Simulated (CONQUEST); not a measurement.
**InP: 7 runs along one coordinate**

System: InP (F-43m, 4 atoms in the cell).
Method: Kohn-Sham DFT of a periodic cell, PBEsol, PseudoDojo NC PBEsol, no spin polarisation (CONQUEST 1.3).

The 7 runs differ only in the geometry, by an even scaling of the cell at fixed fractional positions. The structure derives from an entry of the Crystallography Open Database.

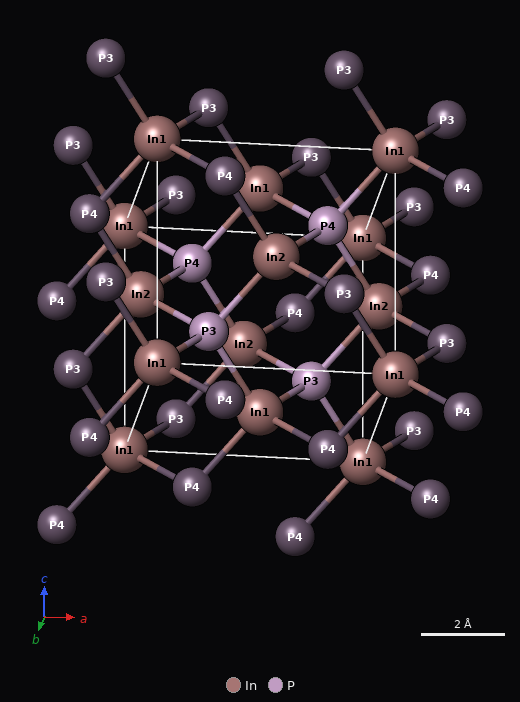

Figure 1. The structure of run 4 (ball-and-stick view of the cell 2 times as large as that of the calculation, set on its symmetry axes, seen at an oblique angle; neighbours outside the cell are drawn fainter; atoms are numbered from 1 in the order of the input). An atom can appear more than once, as a periodic image.

## Input of run 4
```
IO.Title InP
IO.Coordinates coords.dat
IO.FractionalAtomicCoords T
IO.Iprint 2
IO.Iprint_init 1
General.NumberOfSpecies 2
General.PseudopotentialType hamann
AtomMove.TypeOfRun static
AtomMove.FullStress T
Grid.PointsAlongX 40
Grid.PointsAlongY 40
Grid.PointsAlongZ 60
DM.SolutionMethod diagon
Diag.MPMesh T
Diag.GammaCentred T
Diag.MPMeshX 7
Diag.MPMeshY 7
Diag.MPMeshZ 5
Diag.kT 0.00183747
minE.SCTolerance 1e-6
SC.MaxIters 100
IO.AtomChargeOutput T
%block ChemicalSpeciesLabel
1 114.820 In
2 30.970 P
%endblock
```

Command:
```bash
OMP_NUM_THREADS=1 Conquest
```

Lattice vectors (Å) and fractional positions of run 4:
```
   4.144353    0.000000    0.000000
   0.000000    4.144353    0.000000
   0.000000    0.000000    5.861000
In  0.000000  0.000000  0.000000
In  0.500000  0.500000  0.500000
P   0.000000  0.500000  0.250000
P   0.500000  0.000000  0.750000
```

Run 5 has the same physical settings and fractional positions; its lattice vectors (Å) are:
```
   4.171800    0.000000    0.000000
   0.000000    4.171800    0.000000
   0.000000    0.000000    5.899816
```

## Results, with one run withheld

```csv
run,volume per atom (Å³),"free energy per atom, from the lowest run given (meV)",pressure (GPa),gap on the mesh (eV)
1,23.657,34.63,6.42,1.04
2,24.160,17.61,4.47,0.91
3,24.663,6.27,2.76,0.78
4,25.167,0.00,1.22,0.66
5,25.670,?,?,?
6,26.173,0.93,−1.48,0.43
7,26.677,7.23,−2.52,0.32
```

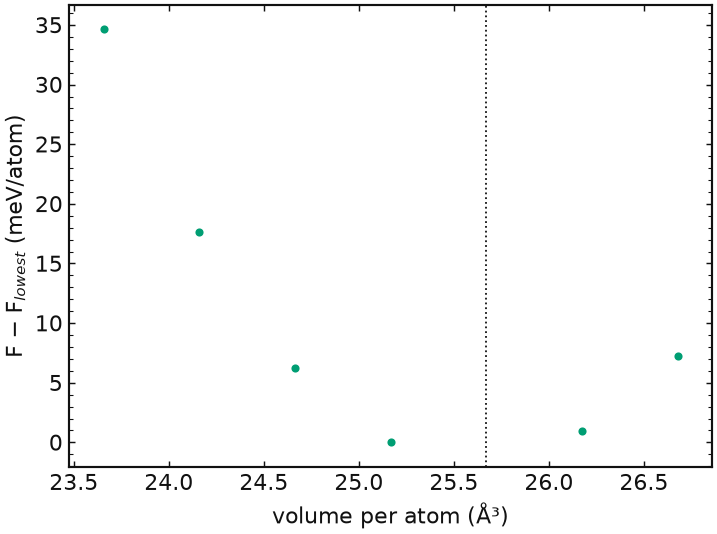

Figure 2. Free energy per atom of the runs given; the dotted line marks run 5.

Fit the runs given and predict run 5.

A cubic polynomial in V^(−2/3) (the Birch–Murnaghan form), fitted to the 6 runs given, misses them by at most 0.01 meV per atom. With x = V^(−2/3) − 0.11682 Å⁻², it reads F = 1.0792 + 3182.8 x + 9.3069e+05 x² + 8.2136e+05 x³ (meV per atom). At run 5 it gives −1.61 meV per atom, and the run itself gives −1.63. The slope of the fit gives a pressure −dF/dV of −0.17 GPa there, and the run prints −0.15 GPa. The fit has its minimum at 25.607 Å³ per atom, where V d²F/dV² gives 68.3 GPa: the bulk modulus at this level, since symmetry fixes the shape and the positions. The gap on the mesh goes, without turning, from 1.04 eV in run 1 to 0.32 eV in run 7; run 5 has 0.55 eV. These are gaps of this functional on this mesh, which can miss the band edges; they aren't the measured gap.

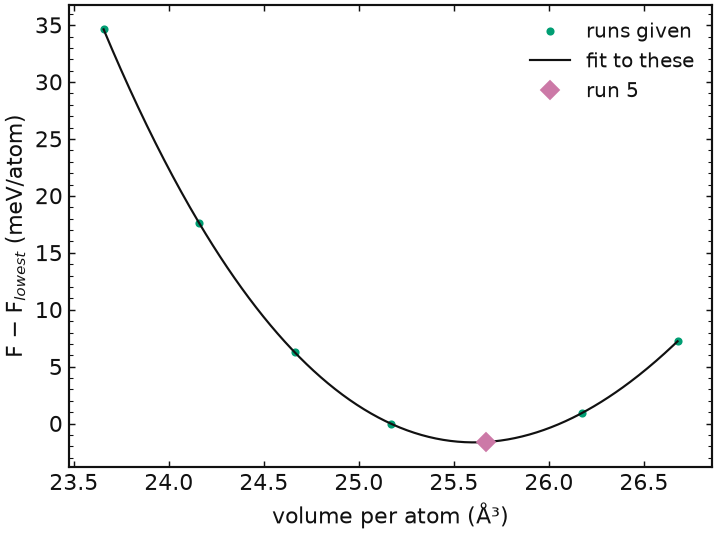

Figure 3. The fit and the withheld run.

## Some lines of the output (run 5)
```
[...]
          DFT Total Energy                 :      -146.435204000647502 Ha
          Free Energy (E-TS)               :      -146.436201426649887 Ha
          DFT Total Energy                 :      -146.436086272157866 Ha
          Free Energy (E-TS)               :      -146.436105323318202 Ha
          DFT Total Energy                 :      -146.436100588210309 Ha
          Free Energy (E-TS)               :      -146.436103441967646 Ha
          DFT Total Energy                 :      -146.436101775608819 Ha
          Free Energy (E-TS)               :      -146.436103377204262 Ha
          DFT Total Energy                 :      -146.436101716257838 Ha
          Free Energy (E-TS)               :      -146.436103385923872 Ha
          DFT Total Energy                 :      -146.436101729351662 Ha
      | Free Energy as E-TS      =      -146.436103385923872 Ha
      |* DFT total energy        =      -146.436101729351662 Ha
    force: Average pressure:     -0.15152382 GPa
```

Notes: With a small basis of atomic orbitals these values can differ much from converged plane-wave results.

Time and hardware: 7 timed runs behind this (PBEsol equation of state) took 42 to 50 s of wall time each (median 46 s), on one thread of AMD EPYC 9R45 (Zen 5). The hosts were shared with other jobs.
